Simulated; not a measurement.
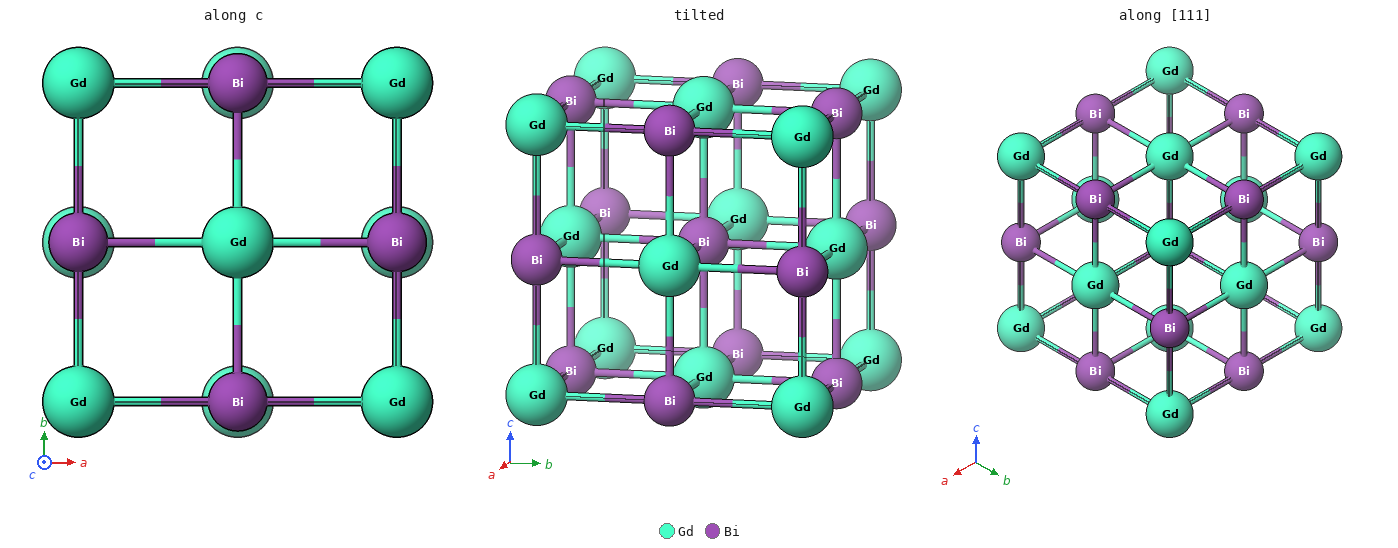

We look at a ball-and-stick model of the crystal along the c axis, slightly off an axis and along [111]. The edges of the conventional unit cell are marked.

Bonding distances used: Bi–Gd up to 4.02 Å (cut-off distances).

> Work out the formula from the picture.

GdBi. The cell holds 4 Gd, 4 Bi, counting shared atoms by their share.

> What kind of lattice is this?

Face-centred cubic.

> Give the prototype.

Rock salt (NaCl type).

> What lies around Bi?

Six Gd in an octahedral arrangement.

Provenance: a structure listed in the Materials Project. Earlier steps of the study, as a rule a relaxation of our own, may have changed the cell and positions, so they can lie some per cent off the listed ones. An electronic-structure calculation with the program was run on it.

The run behind this (4 atoms in its input) took 5.4 min of wall time on 2 threads of Arm Neoverse V1, with a peak memory of 2.5 GiB. The host was shared, and the program was a development build.
